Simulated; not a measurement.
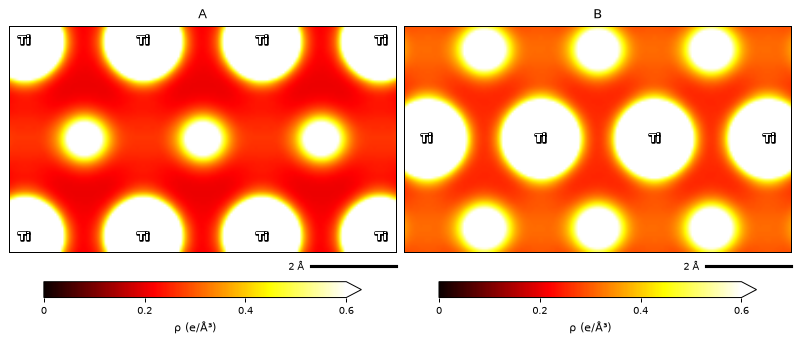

Ti. The valence charge density (pseudo) of two cells that differ in size and shape, on the (100) plane of each (indices in the axes of the calculation cell), at one length scale and on one colour scale; one has 13.0 and the other 15.4 Å³ an atom.

Space group P6₃/mmc; computed without spin polarisation.

Computed with an electronic-structure code, DFT PBEsol, scalar-relativistic, plane waves, PAW.

In a PAW calculation such maps are meaningful between the atoms, not at the nuclei.

**Which is the denser cell? Describe the effect of the change.**

Panel B is the smaller cell, by 16 % in volume. From the larger cell to the smaller, one Ti–Ti contact goes from 2.78 to 2.67 Å, and the density at its midpoint from 0.22 to 0.27 e/Å³; the pressure goes from 11 to 45 GPa.

Timing: of two timed runs behind this (PBEsol single point; inputs of 2 atoms), the shorter took 2.9 s of wall time and the longer 3.1 s, on 2 threads of AMD EPYC 9R45 (Zen 5). The hosts were shared, and the program was a development build.
